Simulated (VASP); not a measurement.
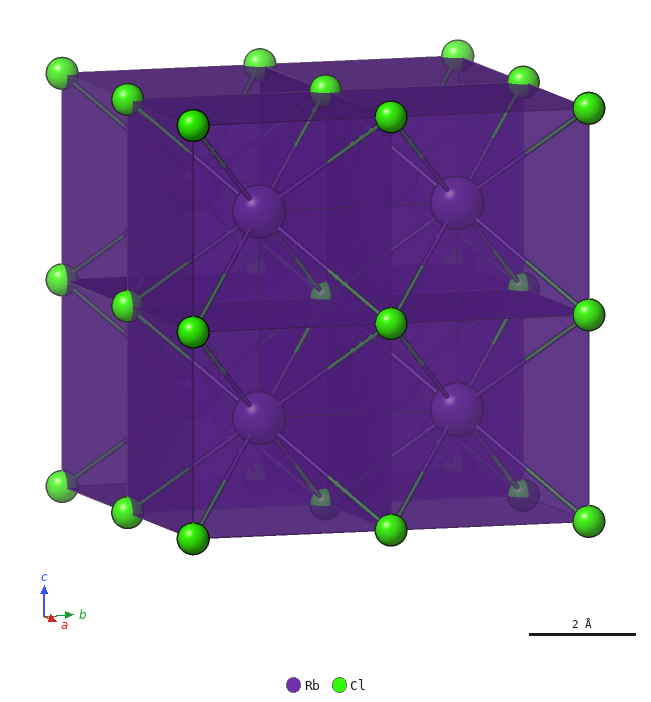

Figure 1. The structure (polyhedral view of the cell of the calculation, seen slightly off an axis; polyhedra are completed across the faces of the cell).

# RbCl: band-structure run

- system: RbCl (Pm-3m, 2 atoms in the cell)
- method: Kohn-Sham DFT of a periodic cell, r2SCAN, VASP PAW PBE potentials, recommended, no spin polarisation (VASP 6.6.1)

The structure derives from a Materials Project entry. It belongs to a series of runs on one base structure; here: xc = r2SCAN.

## OSZICAR
```
N       E                     dE             d eps       ncg     rms          rms(c)
DAV:   1     0.562629328336E+02    0.56263E+02   -0.72276E+03   600   0.968E+02
DAV:   2    -0.242846638346E+02   -0.80548E+02   -0.73833E+02   831   0.174E+02
DAV:   3    -0.291361761631E+02   -0.48515E+01   -0.48275E+01   811   0.433E+01
DAV:   4    -0.292638763134E+02   -0.12770E+00   -0.12768E+00   866   0.659E+00
DAV:   5    -0.292655034508E+02   -0.16271E-02   -0.16271E-02   857   0.657E-01    0.269E+00
DAV:   6    -0.245239072537E+02    0.47416E+01   -0.12744E+00   949   0.777E+00    0.300E+00
DAV:   7    -0.238980033722E+02    0.62590E+00   -0.30311E-01  1028   0.512E+00    0.867E-01
DAV:   8    -0.245295856855E+02   -0.63158E+00   -0.39160E-01   608   0.558E+00    0.101E+00
DAV:   9    -0.239888910308E+02    0.54069E+00   -0.15139E-01   630   0.413E+00    0.682E-01
DAV:  10    -0.243378592543E+02   -0.34897E+00   -0.11171E-01   600   0.399E+00    0.212E-01
[... 47 further cycles ...]
DAV:   7    -0.305476736531E+04   -0.40641E-05      801
DAV:   8    -0.305476736538E+04   -0.67630E-07      608
       N       E                     dE             ncg
DAV:   1    -0.153982036778E+04   -0.13091E+05      600
DAV:   2    -0.298258144941E+04   -0.14428E+04      855
DAV:   3    -0.306534697805E+04   -0.82766E+02      770
DAV:   4    -0.306771750194E+04   -0.23705E+01      877
DAV:   5    -0.306773771061E+04   -0.20209E-01      812
DAV:   6    -0.306773820836E+04   -0.49776E-03      919
DAV:   7    -0.306773821191E+04   -0.35481E-05      830
DAV:   8    -0.306773821197E+04   -0.61327E-07      601
```

## Parts of OUTCAR
```
SYSTEM = RbCl
   PREC = Accurate
   ENCUT = 520
   EDIFF = 1E-6
   ISMEAR = -1
   LREAL = .False.
   LASPH = .True.
   NELM = 60
   ISIF = 2
   METAGGA = R2SCAN

 ion  position               nearest neighbor table
   1  0.000  0.000  0.000-   2 3.41   2 3.41   2 3.41   2 3.41   2 3.41   2 3.41   2 3.41   2 3.41

   2  0.500  0.500  0.500-   1 3.41   1 3.41   1 3.41   1 3.41   1 3.41   1 3.41   1 3.41   1 3.41

  LATTYP: Found a simple cubic cell.
 ALAT       =     3.9359705100

  Lattice vectors:

 A1 = (   3.9359705100,   0.0000000000,   0.0000000000)
 A2 = (   0.0000000000,   3.9359705100,   0.0000000000)
 A3 = (   0.0000000000,   0.0000000000,   3.9359705100)

Analysis of symmetry for initial positions (statically):
=====================================================================
 Subroutine PRICEL returns:
 Original cell was already a primitive cell.

 Routine SETGRP: Setting up the symmetry group for a
 simple cubic supercell.

 Subroutine GETGRP returns: Found 48 space group operations
 (whereof 48 operations were pure point group operations)
 out of a pool of 48 trial point group operations.

The static configuration has the point symmetry O_h .

Analysis of symmetry for dynamics (positions and initial velocities):
=====================================================================
 Subroutine PRICEL returns:
 Original cell was already a primitive cell.

 Routine SETGRP: Setting up the symmetry group for a
 simple cubic supercell.

 Subroutine GETGRP returns: Found 48 space group operations
 (whereof 48 operations were pure point group operations)
 out of a pool of 48 trial point group operations.

The dynamic configuration has the point symmetry O_h .

 Subroutine INISYM returns: Found 48 space group operations
 (whereof 48 operations are pure point group operations),
 and found     1 'primitive' translations

----------------------------------------------------------------------------------------

                                     Primitive cell

  volume of cell :      60.9755

  direct lattice vectors                    reciprocal lattice vectors
     3.935970510  0.000000000  0.000000000     0.254066944  0.000000000  0.000000000
     0.000000000  3.935970510  0.000000000     0.000000000  0.254066944  0.000000000
     0.000000000  0.000000000  3.935970510     0.000000000  0.000000000  0.254066944

  length of vectors
     3.935970510  3.935970510  3.935970510     0.254066944  0.254066944  0.254066944

  position of ions in fractional coordinates (direct lattice)
     0.000000000  0.000000000  0.000000000
     0.500000000  0.500000000  0.500000000

  ion indices of the primitive-cell ions
   primitive index   ion index
                 1           1
                 2           2

----------------------------------------------------------------------------------------

 KPOINTS: Automatic mesh

Automatic generation of k-mesh.
 Grid dimensions read from file:
 generate k-points for:    7    7    7

 Generating k-lattice:

  Cartesian coordinates                     Fractional coordinates (reciprocal lattice)
     0.036295278  0.000000000  0.000000000     0.142857143  0.000000000  0.000000000
     0.000000000  0.036295278  0.000000000     0.000000000  0.142857143  0.000000000
     0.000000000  0.000000000  0.036295278     0.000000000  0.000000000  0.142857143

  Length of vectors
     0.036295278  0.036295278  0.036295278

  Shift w.r.t. Gamma in fractional coordinates (k-lattice)
     0.000000000  0.000000000  0.000000000

 Subroutine IBZKPT returns following result:
 ===========================================

 Found     20 irreducible k-points:

 Following reciprocal coordinates:
            Coordinates               Weight
  0.000000  0.000000  0.000000      1.000000
  0.142857  0.000000  0.000000      6.000000
  0.285714  0.000000  0.000000      6.000000
  0.428571  0.000000  0.000000      6.000000
  0.142857  0.142857  0.000000     12.000000
  0.285714  0.142857  0.000000     24.000000
  0.428571  0.142857  0.000000     24.000000
  0.285714  0.285714  0.000000     12.000000
  0.428571  0.285714  0.000000     24.000000
  0.428571  0.428571  0.000000     12.000000
  0.142857  0.142857  0.142857      8.000000
  0.285714  0.142857  0.142857     24.000000
  0.428571  0.142857  0.142857     24.000000
  0.285714  0.285714  0.142857     24.000000
  0.428571  0.285714  0.142857     48.000000
  0.428571  0.428571  0.142857     24.000000
  0.285714  0.285714  0.285714      8.000000
  0.428571  0.285714  0.285714     24.000000
  0.428571  0.428571  0.285714     24.000000
  0.428571  0.428571  0.428571      8.000000
   k-points           NKPTS =     20   k-points in BZ     NKDIM =     20   number of bands    NBANDS=     15
   number of dos      NEDOS =    301   number of ions     NIONS =      2
   total plane-waves  NPLWV =  27000
   dimension x,y,z NGX =    30 NGY =   30 NGZ =   30
   dimension x,y,z NGXF=    60 NGYF=   60 NGZF=   60
   ions per type =               1   1
   NGX,Y,Z   is equivalent  to a cutoff of  12.67, 12.67, 12.67 a.u.
   NGXF,Y,Z  is equivalent  to a cutoff of  25.34, 25.34, 25.34 a.u.
 SYSTEM =  RbCl
   PREC   = accura    normal or accurate (medium, high low for compatibility)
   ISTART =      0    job   : 0-new  1-cont  2-samecut
   ICHARG =      2    charge: 1-file 2-atom 10-const
   ISPIN  =      1    spin polarized calculation?
   LNONCOLLINEAR =      F non collinear calculations
   LSORBIT =      F    spin-orbit coupling
   LASPH  =      T    aspherical Exc in radial PAW
   ENCUT  =  520.0 eV  38.22 Ry    6.18 a.u.   7.32  7.32  7.32*2*pi/ulx,y,z
   NELM   =     60;   NELMIN=  2; NELMDL= -5     # of ELM steps
   EDIFF  = 0.1E-05   stopping-criterion for ELM
   LREAL  =      F    real-space projection
   EDIFFG = 0.1E-04   stopping-criterion for IOM
   NSW    =      0    number of steps for IOM
   IBRION =     -1    ionic relax: 0-MD 1-quasi-New 2-CG
   NFREE  =      0    steps in history (QN), initial steepest desc. (CG)
   ISIF   =      2    stress and relaxation
   ISYM   =      2    0-nonsym 1-usesym 2-fastsym
   POTIM  = 0.5000    time-step for ionic-motion
   TEBEG  =    0.0;   TEEND  =   0.0 temperature during run
   PSTRESS=    0.0 pullay stress
   NELECT =      16.0000    total number of electrons
   NUPDOWN=      -1.0000    fix difference up-down
   EMIN   =  10.00;   EMAX   =-10.00  energy-range for DOS
   EFERMI =   0.00;   METHOD = LEGACY
   ISMEAR =    -1;   SIGMA  =   0.05  broadening in eV -4-tet -1-fermi 0-gaus
   EFERMI_NEDOS =   21; number of points for ismear=-14 and -15
   IALGO  =     38    algorithm
   IMIX   =      4    mixing-type and parameters
     AMIX     =   0.40;   BMIX     =  1.00
     AMIX_MAG =   1.60;   BMIX_MAG =  1.00
  volume/ion in A,a.u.               =      30.49       205.74
  Fermi-wavevector in a.u.,A,eV,Ry     =   1.048085  1.980593 14.945745  1.098481
  Thomas-Fermi vector in A             =   2.182992
   LORBIT       =      0    0 simple, 1 ext, 2 COOP (PROOUT), +10 PAW based schemes
   METAGGA = R2SCAN    functional components
   LHFCALC =     F    Hartree Fock is set to
   AEXX    =    0.0000 exact exchange contribution
   IVDW    =     0    specifies the selected vdW correction
   LEPSILON=     F    determine dielectric tensor
   LRPA    =     F    only Hartree local field effects (RPA)
 non-spin polarized calculation
  energy-cutoff  :      520.00
  volume of cell :       60.98
 maximum number of plane-waves:      1659
 NGX is ok and might be reduce to    30
   NGX = 15   NGY = 15   NGZ = 15

 number of electron      15.9999996 magnetization

 Free energy of the ion-electron system (eV)
  ---------------------------------------------------
  ext. energy  EPLUGINS =         0.00000000
  ---------------------------------------------------
  free energy    TOTEN  =       -24.34314064 eV

  energy without entropy =      -24.34314064  energy(sigma->0) =      -24.34314064

 E-fermi :   0.0253     XC(G=0):  -8.5936     alpha+bet : -7.9737

 val. band max:       -1.1657850967   @ k =   0.4286   0.4286   0.0000
 cond. band min:       4.6060713727   @ k =   0.0000   0.0000   0.0000
 fundamental gap:      5.7718564694
 Fermi energy:         0.0252802658

 k-point     1 :       0.0000    0.0000    0.0000
  band No.  band energies     occupation
      1     -26.4511      2.00000
      2     -14.0923      2.00000
      3      -9.8226      2.00000
      4      -9.8226      2.00000
      5      -9.8226      2.00000
      6      -1.2387      2.00000
      7      -1.2387      2.00000
      8      -1.2387      2.00000
      9       4.6061      0.00000
     10       5.6524      0.00000
     11       5.6524      0.00000
     12      10.6598      0.00000
     13      10.6598      0.00000
     14      10.6598      0.00000
     15      13.5470      0.00000

 k-point     2 :       0.1429    0.0000    0.0000
  band No.  band energies     occupation
      1     -26.4442      2.00000
      2     -14.0947      2.00000
      3      -9.8681      2.00000
      4      -9.8096      2.00000
      5      -9.8096      2.00000
      6      -1.5610      2.00000
      7      -1.2580      2.00000
      8      -1.2580      2.00000
      9       5.0915      0.00000
     10       5.8210      0.00000
     11       6.1164      0.00000
     12      10.5256      0.00000
     13      10.5256      0.00000
     14      10.7944      0.00000
     15      12.5053      0.00000

 k-point     3 :       0.2857    0.0000    0.0000
  band No.  band energies     occupation
      1     -26.4287      2.00000
      2     -14.1022      2.00000
      3      -9.9607      2.00000
      4      -9.7802      2.00000
      5      -9.7802      2.00000
      6      -2.1730      2.00000
      7      -1.3026      2.00000
      8      -1.3026      2.00000
      9       6.2276      0.00000
     10       6.2978      0.00000
     11       7.1953      0.00000
     12      10.3495      0.00000
     13      10.3495      0.00000
     14      10.8444      0.00000
     15      11.1551      0.00000

 k-point     4 :       0.4286    0.0000    0.0000
  band No.  band energies     occupation
      1     -26.4162      2.00000
      2     -14.1106      2.00000
      3     -10.0256      2.00000
      4      -9.7563      2.00000
      5      -9.7563      2.00000
      6      -2.5925      2.00000
      7      -1.3398      2.00000
      8      -1.3398      2.00000
      9       6.8987      0.00000
     10       7.4359      0.00000
     11       7.9617      0.00000
     12       9.5800      0.00000
     13      10.3493      0.00000
     14      10.3493      0.00000
     15      11.5461      0.00000

 k-point     5 :       0.1429    0.1429    0.0000
  band No.  band energies     occupation
      1     -26.4375      2.00000
      2     -14.0895      2.00000
      3      -9.9097      2.00000
      4      -9.8207      2.00000
      5      -9.7974      2.00000
      6      -1.6592      2.00000
      7      -1.4234      2.00000
      8      -1.2667      2.00000
      9       5.4809      0.00000
     10       6.1065      0.00000
     11       6.4293      0.00000
     12      10.0816      0.00000
     13      10.2272      0.00000
     14      11.1558      0.00000
     15      12.7449      0.00000

 [... the levels of 14 k-points are left out ...]

 k-point    20 :       0.4286    0.4286    0.4286
  band No.  band energies     occupation
      1     -26.3547      2.00000
      2     -13.7958      2.00000
      3     -10.1408      2.00000
      4     -10.1316      2.00000
      5     -10.1316      2.00000
      6      -2.3075      2.00000
      7      -2.3075      2.00000
      8      -2.2414      2.00000
      9       8.4425      0.00000
     10       8.9187      0.00000
     11       8.9187      0.00000
     12       9.5627      0.00000
     13       9.5678      0.00000
     14       9.5678      0.00000
     15      13.1982      0.00000

------------------------ aborting loop because EDIFF is reached ----------------------------------------

  FORCE on cell =-STRESS in cart. coord.  units (eV):
  Direction    XX          YY          ZZ          XY          YZ          ZX
  --------------------------------------------------------------------------------------
  -------------------------------------------------------------------------------------
  Total       -0.0222295     -0.0222295     -0.0222295      0.0000000      0.0000000     -0.0000000
  in kB       -0.5840970     -0.5840970     -0.5840970      0.0000000      0.0000000     -0.0000000
  external PRESSURE =      -0.5840970 kB  Pullay stress =       0.0000000 kB

 VOLUME and BASIS-vectors are now :
 -----------------------------------------------------------------------------
  energy-cutoff  :      520.00
  volume of cell :       60.98
      direct lattice vectors                 reciprocal lattice vectors
     3.935970510  0.000000000  0.000000000     0.254066944  0.000000000  0.000000000
     0.000000000  3.935970510  0.000000000     0.000000000  0.254066944  0.000000000
     0.000000000  0.000000000  3.935970510     0.000000000  0.000000000  0.254066944

 POSITION                                       TOTAL-FORCE (eV/Angst)
 -----------------------------------------------------------------------------------
      0.00000      0.00000      0.00000         0.000000      0.000000      0.000000
      1.96799      1.96799      1.96799         0.000000      0.000000      0.000000
 -----------------------------------------------------------------------------------
    total drift:                                0.000000      0.000000     -0.000000

  FREE ENERGIE OF THE ION-ELECTRON SYSTEM (eV)
  ---------------------------------------------------
  free  energy   TOTEN  =       -24.3431406409 eV

  energy  without entropy=      -24.3431406409  energy(sigma->0) =      -24.34314064
```

## CONTCAR
```
RbCl
   1.00000000000000
     3.9359705100000002    0.0000000000000000    0.0000000000000000
     0.0000000000000000    3.9359705100000002    0.0000000000000000
     0.0000000000000000    0.0000000000000000    3.9359705100000002
  Rb              Cl
     1     1
Direct
     0.0000000000000000    0.0000000000000000    0.0000000000000000
     0.5000000000000000    0.5000000000000000    0.5000000000000000

  0.00000000E+00  0.00000000E+00  0.00000000E+00
  0.00000000E+00  0.00000000E+00  0.00000000E+00
```

The run was set up as follows.

## INCAR
```
SYSTEM = RbCl
  PREC = Accurate
  ENCUT = 520
  EDIFF = 1E-6
  ISMEAR = -1
  SIGMA = 0.05
  LREAL = .False.
  LASPH = .True.
  NELM = 60
  ALGO = Normal
  ISIF = 2
  LWAVE = .False.
  LCHARG = .False.
  METAGGA = R2SCAN
  LMIXTAU = .True.
  NBANDS = 15
```

## KPOINTS
```
Automatic mesh
0
Gamma
  7 7 7
  0 0 0
```

## KPOINTS_OPT
```
path GXMGRX,MR
20
line-mode
reciprocal
 0.0000000000  0.0000000000  0.0000000000  G
 0.0000000000  0.5000000000  0.0000000000  X

 0.0000000000  0.5000000000  0.0000000000  X
 0.5000000000  0.5000000000  0.0000000000  M

 0.5000000000  0.5000000000  0.0000000000  M
 0.0000000000  0.0000000000  0.0000000000  G

 0.0000000000  0.0000000000  0.0000000000  G
 0.5000000000  0.5000000000  0.5000000000  R

 0.5000000000  0.5000000000  0.5000000000  R
 0.0000000000  0.5000000000  0.0000000000  X

 0.5000000000  0.5000000000  0.0000000000  M
 0.5000000000  0.5000000000  0.5000000000  R
```

## POSCAR
```
RbCl
1.0
    3.9359705100      0.0000000000      0.0000000000
    0.0000000000      3.9359705100      0.0000000000
    0.0000000000      0.0000000000      3.9359705100
Rb Cl
1 1
Direct
    0.0000000000      0.0000000000      0.0000000000
    0.5000000000      0.5000000000      0.5000000000
```

Launched with:
```bash
cat potpaw_PBE.64/Rb_sv/POTCAR potpaw_PBE.64/Cl/POTCAR > POTCAR
mpirun -np 1 vasp_std > vasp.out
```

## Key numbers

- outcome: converged
- space group (tolerance 0.01 Å): Pm-3m (221)
- electrons treated: 16
- free energy: −24.3431 eV
- Fermi energy of the self-consistent step: 0.025 eV
- gap on the k-point mesh: 5.77 eV
- gap on the band path: 5.75 eV
- pressure: −0.06 GPa
- largest force (length of the vector): under 0.001 eV/Å
- hardware: 1 thread of Intel Xeon (Granite Rapids), 96 GiB of memory available, shared host
- wall time: 2 min
- peak memory: 0.18 GiB
